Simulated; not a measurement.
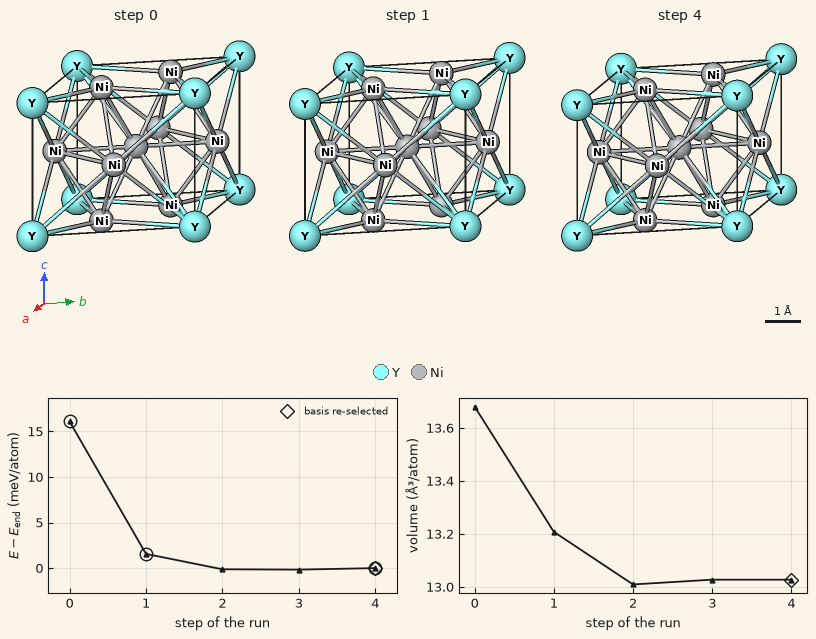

Frames of a relaxation of solid YNi5 (set up in P6/mmm), marked on the history of the run. Style: ball-and-stick. Shown: the cell of the calculation, slightly off an axis.

The run lets cell and atoms move.

The calculation used an electronic-structure code, Kohn-Sham DFT of a periodic cell, PBEsol, built-in PAW.

The input:
```yaml
crystal:
  lattice:
    - [4.88, 0.0, 0.0]
    - [-2.44, 4.2262039705, 0.0]
    - [0.0, 0.0, 3.98]
  atoms:
    - { symbol: "Y", position: [0.0, 0.0, 0.0] }
    - { symbol: Ni, position: [0.6666666667, 0.3333333333, 0.0], spin: 1.0 }
    - { symbol: Ni, position: [0.3333333333, 0.6666666667, 0.0], spin: 1.0 }
    - { symbol: Ni, position: [0.0, 0.5, 0.5], spin: 1.0 }
    - { symbol: Ni, position: [0.5, 0.5, 0.5], spin: 1.0 }
    - { symbol: Ni, position: [0.5, 0.0, 0.5], spin: 1.0 }
hamiltonian:
  xc: pbesol
  pseudopotentials: { kind: paw }
magnetization:
  spin_polarized: true
kpoints:
  mp_grid: { grid: [6, 6, 7] }
scf:
  occupations: { method: fermi_dirac, width: 0.05 }
output:
  forces: true
  stress: true
  eigenvalues: true
relax:
  f_tol: 0.01
  max_steps: 40
  cell: { stress_tol: 0.05 }
```

Run as
```bash
dft run input.yaml --threads 2 --pin off --max-ram 5632MiB --backend cpu --events-out ev --progress --plain --runs-dir out
```

> What happens along the run?

Over 3 accepted moves (4 points after the start) the energy falls by 16.1 meV per atom. All forces vanish by symmetry, so only the cell relaxes. The pressure goes from −7.40 to 0.01 GPa. At 1 point the geometry stayed and the basis and grid were re-selected for the new cell (energy shift of 0.2 meV per atom at most each time). No atom moves by more than 0.005 Å relative to the cell. The drawn cell changes as follows: a = b 4.880 → 4.811 Å (−1.4 %), c 3.980 → 3.899 Å (−2.0 %); the volume changes by −4.8 %. Among the contacts that change: Ni–Y 3.149 → 3.096 Å, Ni–Ni 2.438 → 2.394 Å, Ni–Y 2.817 → 2.778 Å. The space group stays P6/mmm (No. 191). From step 0 to 1: volume −3.5 %, energy −14.5 meV per atom. From step 1 to 4: volume −1.4 %, energy −1.6 meV per atom.

```json
{"step": "0", "E − E(0), meV/atom": "0.00", "pressure, GPa": "-7.40", "volume, Å³/atom": "13.681", "note": ""}
{"step": "1", "E − E(0), meV/atom": "-14.54", "pressure, GPa": "-2.31", "volume, Å³/atom": "13.208", "note": ""}
{"step": "2", "E − E(0), meV/atom": "-16.23", "pressure, GPa": "0.21", "volume, Å³/atom": "13.009", "note": ""}
{"step": "3", "E − E(0), meV/atom": "-16.27", "pressure, GPa": "0.00", "volume, Å³/atom": "13.027", "note": ""}
{"step": "4", "E − E(0), meV/atom": "-16.10", "pressure, GPa": "0.01", "volume, Å³/atom": "13.027", "note": "same geometry, new basis"}
```
